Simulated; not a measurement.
Si2Mo: several calculations on one system

**1. Relaxation**

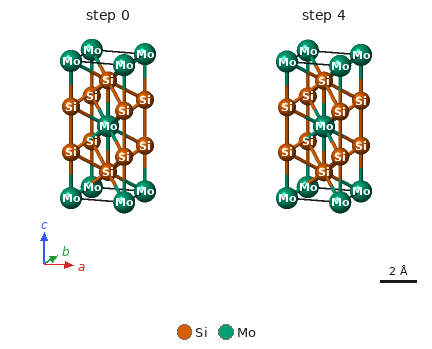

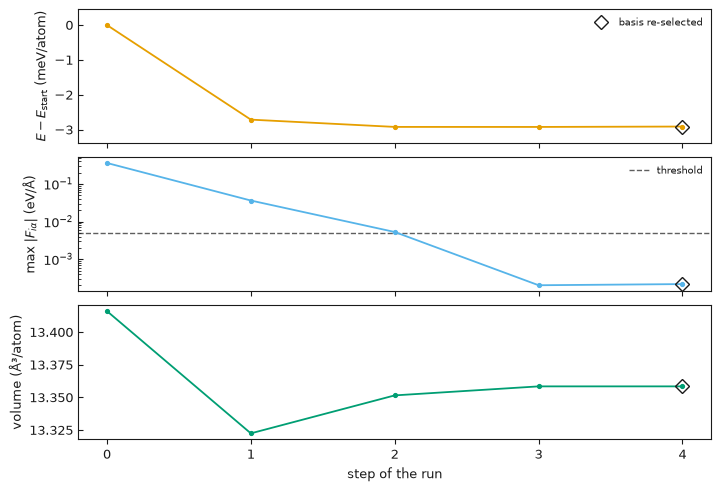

First and last geometry of a relaxation of a crystal of Si2Mo (set up in I4/mmm), with the history of the run. The picture is a ball-and-stick view of the conventional cell (2 times the calculation's cell), seen slightly off an axis. Lengths and directions refer to the drawn axes.

Method: DFT r2SCAN, scalar-relativistic, plane waves, PAW. Set-up: plane-wave cutoff 500 eV; k-point mesh 18 × 18 × 18; occupations gaussian; smearing width 0.1 eV; no spin polarisation; cell and atoms relaxed; force threshold 0.005 eV/Å; at most 80 steps.

> Read the history and describe the run.

It converged. Over 3 accepted moves (4 points after the start) the energy falls by 2.9 meV per atom. The largest force component goes from 0.36 to 0.00022 eV/Å. Pressure: −1.42 GPa at the start and −0.01 GPa at the end. The SCF was repeated once at an unchanged geometry on a basis and grid sized afresh for the cell, which shifted the energy by less than 0.05 meV per atom at most. The largest moves relative to the cell, 0.018 Å, are those of Si atoms. Mo stays in place. The drawn cell changes as follows: a = b 3.200 → 3.202 Å (+0.1 %), c 7.861 → 7.819 Å (−0.5 %); the volume changes by −0.4 %. Among the contacts that change: Si–Si 2.626 → 2.576 Å, Si–Si 2.612 → 2.628 Å, Mo–Si 2.616 → 2.605 Å. The space group stays I4/mmm (No. 139).

**2. Relaxation**

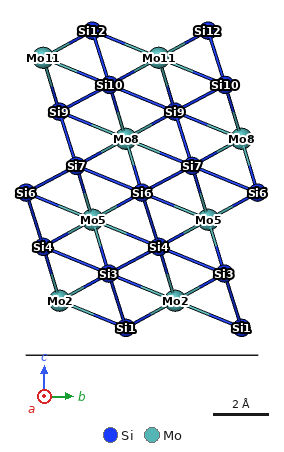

Starting structure of a slab of composition Si$_{2}$Mo (cut from the I4/mmm phase). A ball-and-stick model of the 2 × 2 repeat of the cell, outlined in the plane, without the vacuum, seen along the a axis.

Case: (1 0 1) slab, atoms relaxed. The slab is the (1 0 1) face of Si2Mo.

All numbers below come from DFT PBE, scalar-relativistic, plane waves, PAW.

Input file:
```yaml
crystal:
  lattice:
    - [3.2168473669, 0.0, 0.0]
    - [-1.6084236834, 4.2524272784, 0.0]
    - [0.0, 0.0, 25.9293528253]
  atoms:
    - { symbol: Si, position: [0.4302218073, 0.8604436146, 0.2892474814] }
    - { symbol: Mo, position: [0.1430629341, 0.2861258682, 0.327732044] }
    - { symbol: Si, position: [0.8559040609, 0.7118081218, 0.3662166065] }
    - { symbol: Si, position: [0.5732847414, 0.1465694828, 0.4040927855] }
    - { symbol: Mo, position: [0.2861258682, 0.5722517364, 0.442577348] }
    - { symbol: Si, position: [0.998966995, 0.99793399, 0.4810619105] }
    - { symbol: Si, position: [0.7163476755, 0.432695351, 0.5189380895] }
    - { symbol: Mo, position: [0.4291888023, 0.8583776046, 0.557422652] }
    - { symbol: Si, position: [0.1420299291, 0.2840598582, 0.5959072145] }
    - { symbol: Si, position: [0.8594106096, 0.7188212192, 0.6337833935] }
    - { symbol: Mo, position: [0.5722517364, 0.1445034728, 0.672267956] }
    - { symbol: Si, position: [0.2850928632, 0.5701857265, 0.7107525186] }
basis:
  ecutwfc: 420
kpoints:
  mp_grid: { grid: [11, 8, 1] }
hamiltonian:
  xc: pbe
scf:
  occupations: { method: gaussian, width: 0.1 }
output:
  forces: true
  eigenvalues: true
  write_density: true
  write_potential: true
  elf: true
  volumetric_format: npy
relax:
  adjacent_minimum: "off"
  f_tol: 0.02
  max_steps: 60
efield:
  axis: 3
  dipole_correction: true
  ramp_width: 0.04
```

Run as
```bash
dft run input.yaml --threads 1 --pin off --max-ram 2560MiB --backend cpu --events-out ev --progress --plain --runs-dir out
```

> What does the optimiser find from here?

The largest moves relative to the structure's centre, 0.18 Å, are those of Si1 and Si12. Si12 goes at 28° to the normal (−c side). Largest moves by element: Si 0.18 Å, Mo 0.09 Å. The cell stays as it was. Among the contacts that change: Si10–Si12 2.640 → 2.522 Å, Mo11–Si12 2.619 → 2.563 Å, Mo8–Si10 2.619 → 2.652 Å, Si6–Si7 2.597 → 2.619 Å. Bond angles that change, for instance: Mo2–Si1–Si3 104.6° → 109.7°, Si3–Si1–Si3 75.1° → 79.3°, Mo2–Si1–Mo2 119.7° → 122.0°. The energy falls by 0.235 eV per cell of the calculation in 3 accepted moves (4 points after the start). The largest force component goes from 0.97 to 0.018 eV/Å. 1 step only repeated the SCF at the same geometry.

Step by step:

```json
{"step": "0", "E − E(0), meV/atom": "0.00", "largest force component, eV/Å": "0.9730", "note": ""}
{"step": "1", "E − E(0), meV/atom": "-18.73", "largest force component, eV/Å": "0.3115", "note": ""}
{"step": "2", "E − E(0), meV/atom": "-19.44", "largest force component, eV/Å": "0.1190", "note": ""}
{"step": "3", "E − E(0), meV/atom": "-19.58", "largest force component, eV/Å": "0.0183", "note": ""}
{"step": "4", "E − E(0), meV/atom": "-19.58", "largest force component, eV/Å": "0.0184", "note": "same geometry, SCF repeated"}
```

After the run, drawn alike:

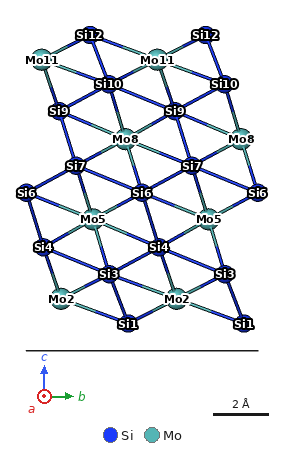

**3. A change**

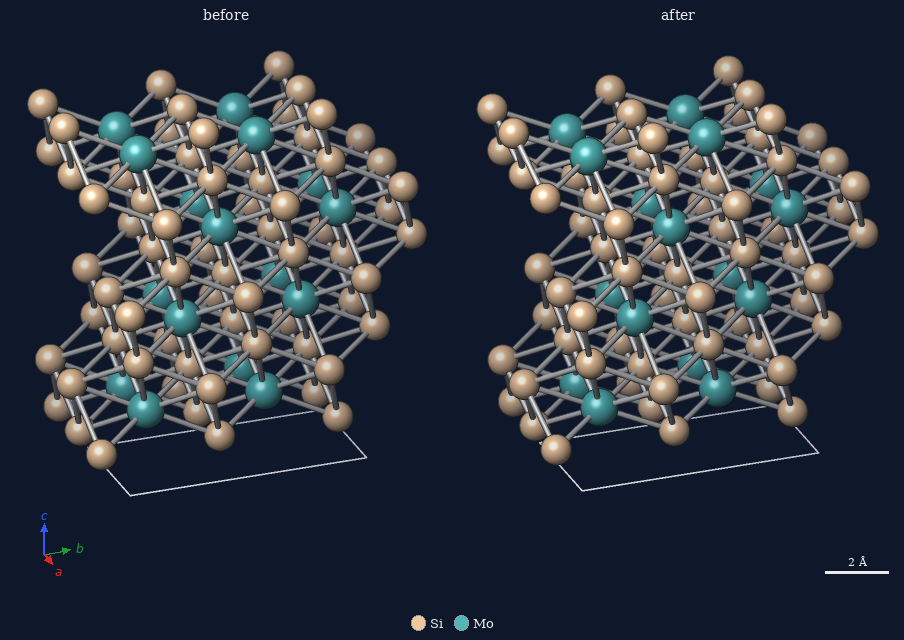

Left: a (1 0 1) slab of Si$_{2}$Mo as cut from the relaxed bulk. Right: the same structure after one change, at the same scale. The picture is a ball-and-stick view of the 2 × 2 repeat of the cell, outlined in the plane, without the vacuum, seen slightly off an axis.

The calculation used DFT PBE, scalar-relativistic, plane waves, PAW. (plane-wave cutoff 420 eV; occupations gaussian; smearing width 0.1 eV; no spin polarisation) The k-mesh is chosen for each cell (11×8×12, 11×8×1).

The atoms of the slab are relaxed at the bulk's in-plane cell.

**What does the change do?**

The surface energy (mean of the two faces) falls from 2.34 to 2.20 J/m². The top spacing, between the Si and Mo planes, goes from 1.00 to 0.91 Å (−8.9 %), the bottom one (Si to Mo) from 1.00 to 0.91 Å (−8.9 %). The cell stays as it was. The largest moves relative to the structure's centre, 0.18 Å, are those of Si atoms. By element the largest moves are Si 0.18 Å, Mo 0.09 Å. Near-neighbour distances before and after: Si–Si 2.640 → 2.521 to 2.647 Å, Mo–Si 2.619 → 2.560 to 2.652 Å, Si–Si 2.597 → 2.614 to 2.619 Å, Mo–Si 2.638 → 2.630 to 2.645 Å.

**4. Series**

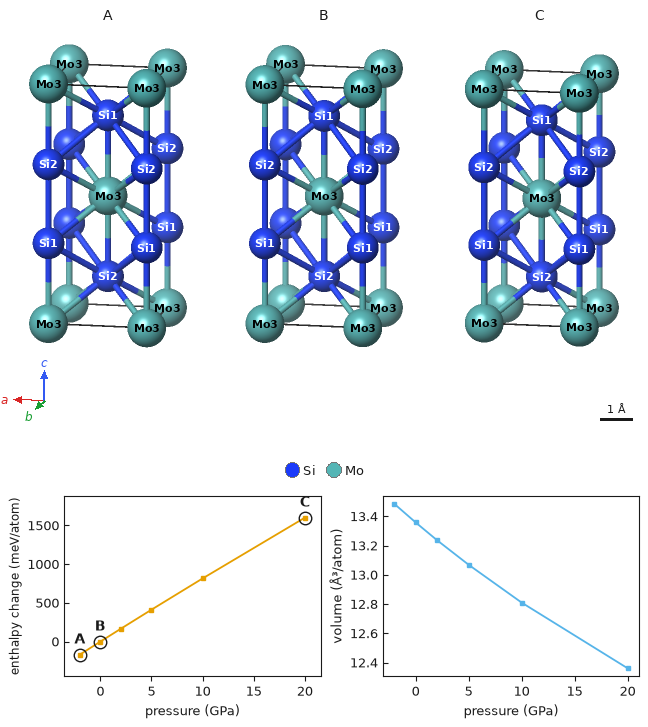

Members of a series of calculations on crystalline Si₂Mo (set up in I4/mmm), marked on the first curve. A ball-and-stick model of the conventional cell (2 times the calculation's cell), seen from a free direction. Lengths and directions refer to the drawn axes.

All numbers below come from DFT r2SCAN, scalar-relativistic, plane waves, PAW. Set-up: plane-wave cutoff 500 eV; k-point mesh 18 × 18 × 18; occupations gaussian; smearing width 0.1 eV; no spin polarisation.

Describe the series.

The structure is relaxed at several pressures. A (pressure −2.0 GPa): enthalpy change −168 meV/atom, volume 13.48 Å³ per atom. B (pressure 0.0 GPa): enthalpy change 0.0 meV/atom, volume 13.36 Å³ per atom. C (pressure 20.0 GPa): enthalpy change 1601 meV/atom, volume 12.36 Å³ per atom. The rest compares A with C. The volume changes by −8.3 %, with a = b 3.213 → 3.113 Å (−3.1 %), c 7.839 → 7.652 Å (−2.4 %). Near-neighbour distances before and after: Si–Si 2.637 → 2.550 Å, Mo–Si 2.630 → 2.557 Å, Mo–Si 2.612 → 2.541 Å.

Cost: 9 of the runs behind this (inputs of 3 to 12 atoms) needed 40 s to 18 min of wall time each (median 5 min), on one thread of Intel Xeon Platinum 8488C (Sapphire Rapids) or Intel Xeon at 2.5 GHz (Skylake/Cascade Lake). For example: PBE single point (2 runs, 3 to 12 atoms), 40 s to 3.8 min each; r2SCAN cell relaxation (3 atoms), 2.5 min; PBE relaxation (12 atoms), 18 min. Each time covers all that its run computed. The hosts were shared, so the times are rough. The program was a development build.
